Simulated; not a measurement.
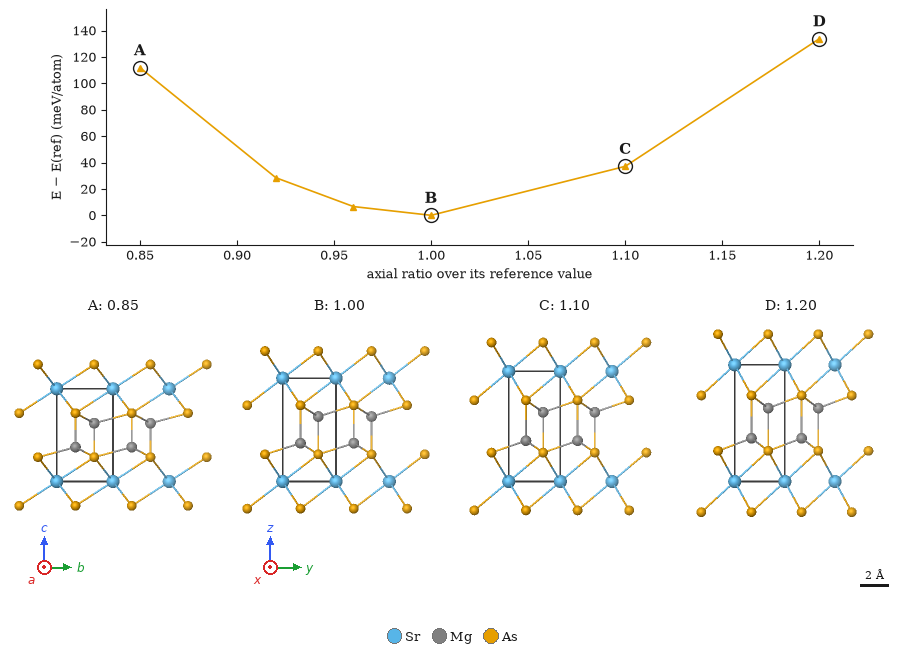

Energy scan for solid SrMg2As2 (P-3m1), in which the ratio of the cell's length along z to its lengths across, counted as 1 for the reference, is changed at fixed volume (a c/a path), with the atoms kept at their fractional coordinates. x, y and z are the Cartesian axes of the input. The lettered frames are marked on the plot. The picture is a ball-and-stick view of the cell of the calculation, repeated 2 × 2 × 1 with one cell outlined, seen along the a axis.

Level of theory: DFT PBE, scalar-relativistic, plane waves, PAW. Settings: plane-wave cutoff 420 eV; k-point mesh 9 × 9 × 4; occupations gaussian; smearing width 0.05 eV; no spin polarisation. Energies (free energies at the smearing named) are counted from the cell as listed in its source, which wasn't relaxed.

Q: Describe the profile.

A: The lowest computed point lies at the relative ratio 1.00 (0.0 meV/atom). At the ends of the scan the energy is 111.8 meV/atom (0.85) and 133.8 meV/atom (1.20). The unrelaxed reference is under a pressure of 0.8 GPa. The distortion keeps the space group P-3m1. At the relative ratio 1.20 the cell of the drawing goes a 4.417 → 4.156 Å, b 4.417 → 4.156 Å, c 7.415 → 8.374 Å.

The computed points:

```csv
axial ratio over its reference value,E − E(ref) (meV/atom)
0.85,111.8
0.92,28.5
0.96,6.6
1.00,0.0
1.10,37.1
1.20,133.8
```

Time and hardware: 6 of the runs behind this (PBE single point; inputs of 5 atoms) took 10 to 12 s of wall time each (median 11 s), on one thread (processor not recorded). The program was a development build.
